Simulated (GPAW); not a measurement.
The GPAW input:

```python
from ase import Atoms
from ase.dft.bandgap import bandgap
from ase.io import write
from ase.units import GPa
from gpaw import GPAW, PW, setup_paths

setup_paths.insert(0, '.')

atoms = Atoms(['Te', 'Te', 'Te', 'Te', 'Mo', 'Mo'],
              cell=[[3.5182, 0.0, 0.0],
                    [-1.7591, 3.0468505756, 0.0],
                    [0.0, 0.0, 13.9736]],
              scaled_positions=[[0.6666666667, 0.3333333333, 0.379],
                                [0.3333333333, 0.6666666667, 0.879],
                                [0.6666666667, 0.3333333333, 0.121],
                                [0.3333333333, 0.6666666667, 0.621],
                                [0.6666666667, 0.3333333333, 0.75],
                                [0.3333333333, 0.6666666667, 0.25]],
              pbc=True)

calc = GPAW(mode=PW(600),
            xc='PBEsol',
            kpts={'size': (6, 6, 2), 'gamma': True},
            occupations={'name': 'fermi-dirac', 'width': 0.05},
            setups={'Mo': ':d,3.0'},
            nbands=46,
            convergence={'density': 1e-05, 'energy': 1e-05},
            maxiter=150,
            txt='gpaw.txt')
atoms.calc = calc
energy = atoms.get_potential_energy()
forces = atoms.get_forces()
stress = atoms.get_stress()
calc.write('gs.gpw')
write('result.traj', atoms)
print(f'Energy: {energy:.6f} eV')
print('Forces (eV/A):')
print(forces.round(4))
print('Stress (GPa):', (stress / GPa).round(3))
print('Fermi level:', round(calc.get_fermi_level(), 4), 'eV')
print(f'Gap: {bandgap(calc)[0]:.4f} eV, direct: {bandgap(calc, direct=True)[0]:.4f} eV')

path = atoms.cell.bandpath('GMKGALHA,LM,KH', npoints=60, eps=1e-4)
bs_calc = calc.fixed_density(kpts=path, symmetry='off', nbands=73,
                             convergence={'bands': 'CBM+6.0', 'eigenstates': 1e-6}, txt='bands.txt')
bs = bs_calc.band_structure()
bs.write('bs.json')
print(f'Gap on the path: {bandgap(bs_calc)[0]:.4f} eV')
```

System: MoTe$_{2}$, space group P6_3/mmc (No. 194), 6 atoms in the cell.

Level of theory: PBEsol, Mo d U = 3 eV, PAW data sets generated in the run's folder for this functional, no spin polarisation, no spin-orbit coupling, 6×6×2 k mesh, 600 eV cutoff; code GPAW 26.7.0.

Predict the main features of the band structure. The path is Γ–M–K–Γ|A–L–H–A|L–M|K–H.

The material is gapped. The gap along this path is 0.70 eV and indirect, from the valence-band top at Γ to the conduction-band bottom between K and Γ; the smallest direct gap is 1.04 eV, at K. At K the top valence band lies only 0.09 eV lower. The top valence level at Γ is a single band, not degenerate (spin aside). The top valence band spans 1.0 eV and the lowest conduction band 2.2 eV. The direct gaps are 1.04 eV at K, 1.58 eV at M and 1.19 eV at H.

Spin-orbit coupling is left out, which matters for Te and Mo.

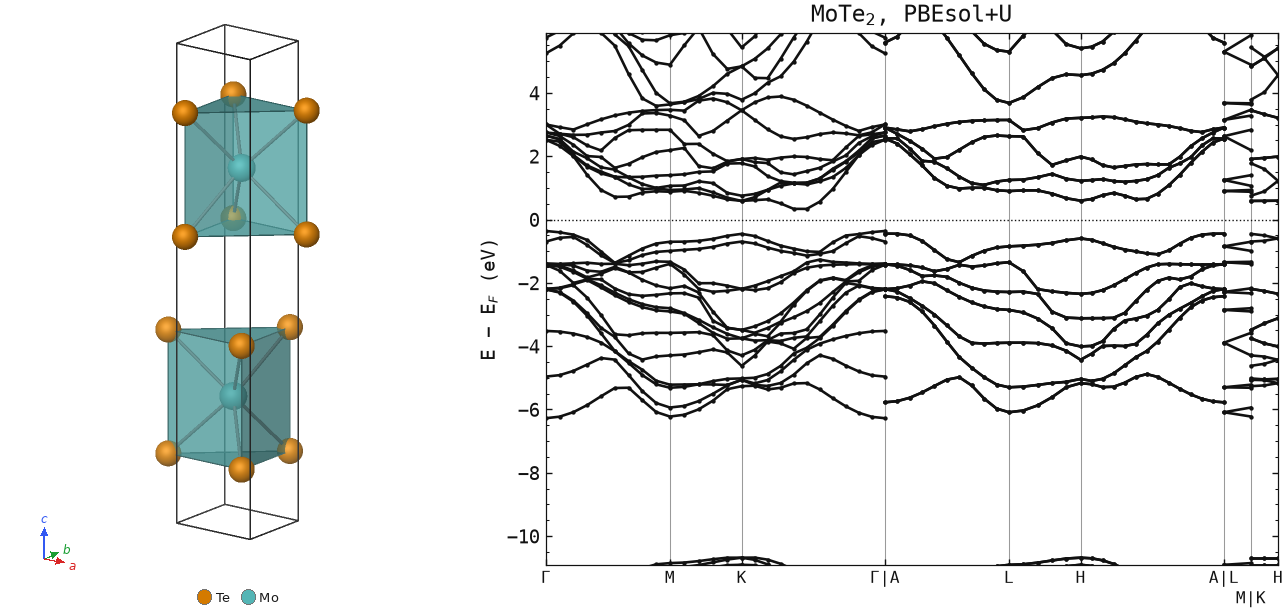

Band structure, beside the structure. Energies are counted from the Fermi level.

Timing: the PBEsol+U band structure behind this (6 atoms in its input) took 3.2 min of wall time on one thread of Intel Xeon Platinum 8488C (Sapphire Rapids). The host was shared, so the time is rough.
